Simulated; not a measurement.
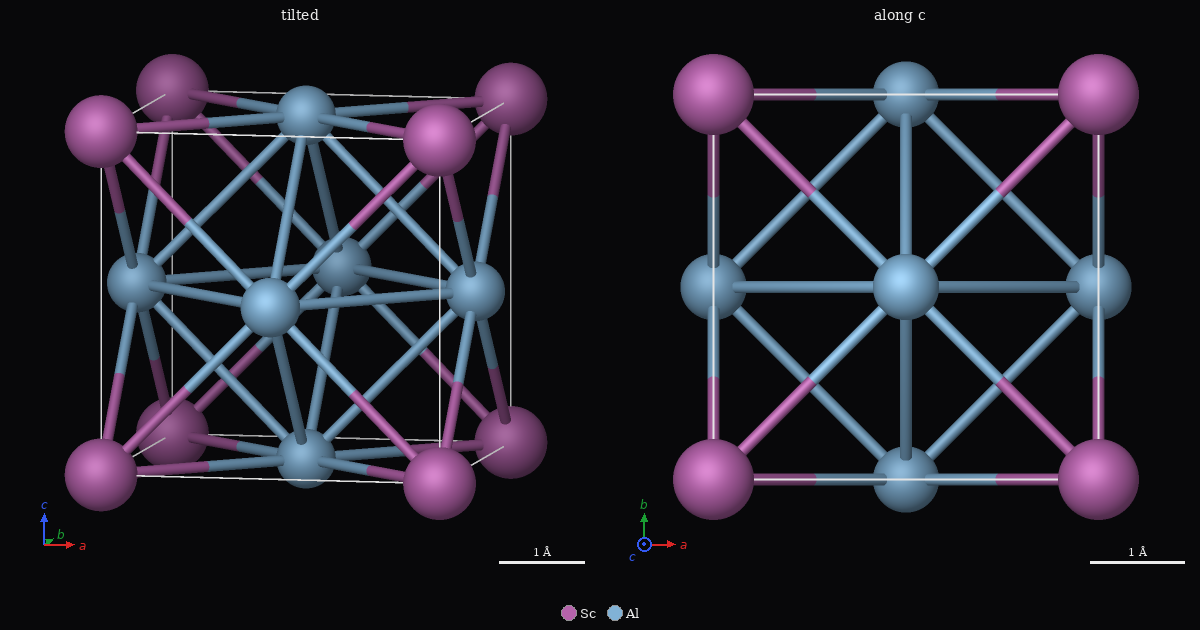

An orthographic ball-and-stick view of the structure, slightly off an axis and along the c axis. The box is the conventional unit cell; atoms on or close to its faces, edges and corners are drawn wherever they repeat. Cell: a = 4.11 Å, b = 4.11 Å, c = 4.11 Å, α = 90.00°, β = 90.00°, γ = 90.00°.

Origin of the cell: a structure listed in the Materials Project. Earlier steps of the study may have refined or changed the cell and positions. A calculation with the program used it as input.

Describe the crystal.

The formula is ScAl3. The lattice is primitive cubic and the space group Pm-3m (No. 221). Prototype: Cu₃Au (L1₂) type. Atoms per cell: 4 (1 Sc, 3 Al). Counting atoms within bonding range gives coordination numbers of Sc 12 and Al 12.

The calculation used an electronic-structure code, DFT PBEsol, scalar-relativistic, plane waves, PAW, with a 420 eV plane-wave basis, k-point mesh 10×10×10, Gaussian smearing of 0.1 eV, no spin polarisation.

Is the electronic structure metallic or gapped?

A metal: bands cross the Fermi level.

What are the atomic charges by Bader's partition?

Sc +1.12 e; Al -0.37 e.

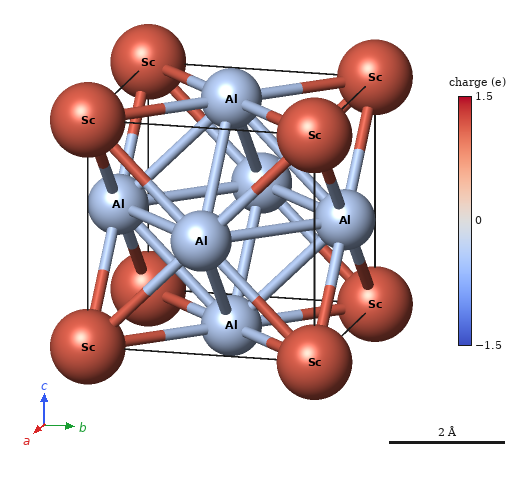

The atoms coloured by those charges. The run's cell of 4 atoms is drawn.

Are forces and stress small enough to call this relaxed?

No. All forces vanish to within 0.01 eV/Å. The pressure is -2.2 GPa, so the cell would contract.

Run time: a run of the PBEsol single point behind this (4 atoms in its input) needed 27 s of wall time on one thread of Intel Xeon 6975P-C (Granite Rapids), with a peak memory of 0.4 GiB. Launch command: `dft run input.yaml --threads 1 --pin off --max-ram 2560MiB --backend cpu --events-out ev --progress --plain --runs-dir out`. The host was shared, and the program was a development build.
